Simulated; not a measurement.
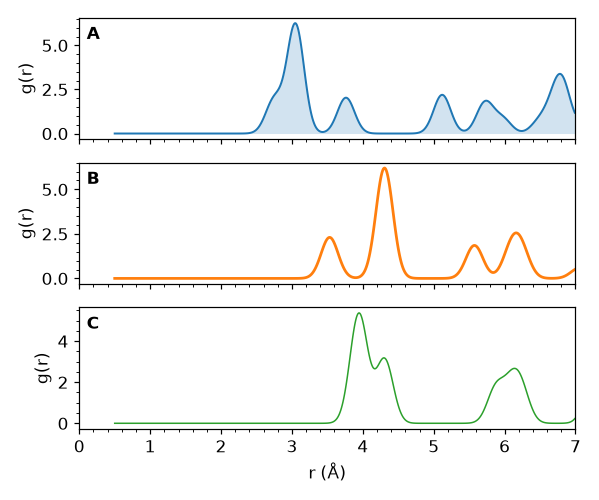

Calculated partial radial distribution functions of SnSe, each distance broadened by a Gaussian of σ = 0.12 Å. It is based on a calculation's input that goes back to an entry of the Crystallography Open Database (an earlier step may have relaxed or displaced it).

Space group Cmcm (No. 63). a = 4.310 Å, b = 11.705 Å, c = 4.318 Å, α = 90.00°, β = 90.00°, γ = 90.00°
```json
{"atom": "Sn", "site": "4c", "symmetry": "m2m", "x": "0.5000", "y": "0.6200", "z": "0.2500"}
{"atom": "Se", "site": "4c", "symmetry": "m2m", "x": "0.5000", "y": "0.8560", "z": "0.2500"}
```

Q: Assign each lettered curve to its atom pair.

A: panel A is Sn–Se (first distance 2.76 Å); panel B is Sn–Sn (first distance 3.54 Å); panel C is Se–Se (first distance 3.93 Å).

Q: Give the first two coordination shells of each pair (distances closer than 0.12 Å counted as one shell; neighbours averaged over all atoms of the first element).

A:
| pair | first shell (Å) | neighbours in it | second shell (Å) | neighbours in the second |
| --- | --- | --- | --- | --- |
| Sn–Se | 2.76 | 1 Se per Sn | 3.06 | 4 |
| Sn–Sn | 3.54 | 2 Sn per Sn | 4.31–4.32 | 8 |
| Se–Se | 3.93–4.00 | 6 Se per Se | 4.31–4.32 | 4 |

The run behind this (4 atoms in its input) took 54 s of wall time on one thread (processor not recorded). The program was a development build.
